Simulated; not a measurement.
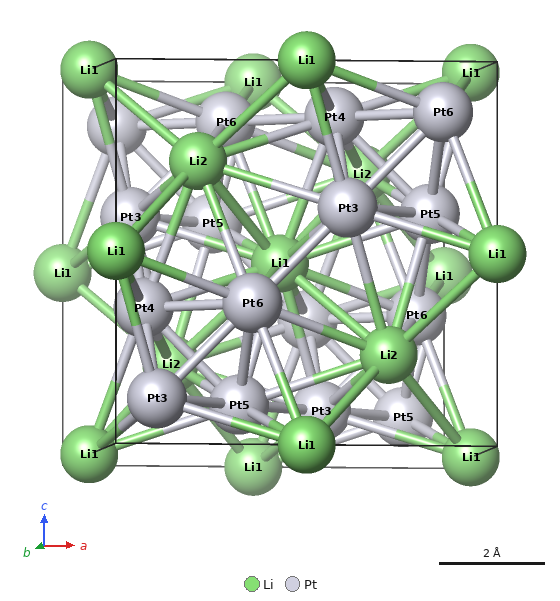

This is solid LiPt$_{2}$ (set up in Fd-3m). The picture is a ball-and-stick view of the conventional cell (4 times the calculation's cell), seen from a free direction. Lengths and directions refer to the drawn axes.

Computed with DFT PBEsol, scalar-relativistic, plane waves, PAW. Set-up: plane-wave cutoff 420 eV; occupations gaussian; smearing width 0.1 eV; no spin polarisation. The k-mesh is chosen for each cell (8×8×8, 10×10×10).

Now this is done to it. The crystal is put under a hydrostatic pressure of 90 GPa. Cell and atoms are relaxed at that pressure.

**What is the effect?**

It costs 872 meV per atom. (The two runs use different k-meshes.) Pressure: 0.0 GPa before, 90.0 GPa after. The drawn cell changes as follows: a = b = c 7.348 → 6.676 Å (−9.1 %); the volume changes by −25.0 %. The atoms keep their places relative to the cell (all moves are under 0.005 Å). Among the bonded contacts that change: Li–Li 3.182 → 2.891 Å, Li–Pt 3.046 → 2.768 Å, Pt–Pt 2.598 → 2.360 Å. The space group stays Fd-3m (No. 227).

The changed structure in the same view:

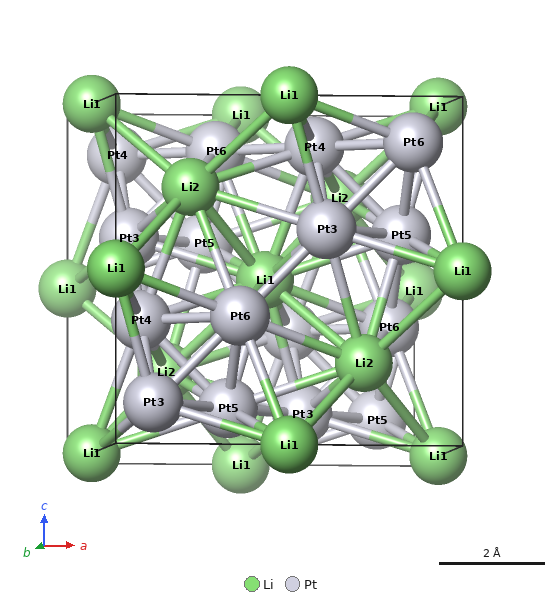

Run times: of two of the runs behind this (inputs of 6 atoms), the shorter took 15 s of wall time and the longer 37 s, on one thread of Arm Neoverse V2 or Intel Xeon 6975P-C (Granite Rapids). Of these: PBEsol cell relaxation, 15 s. The hosts were shared with other jobs. The program was a development build.
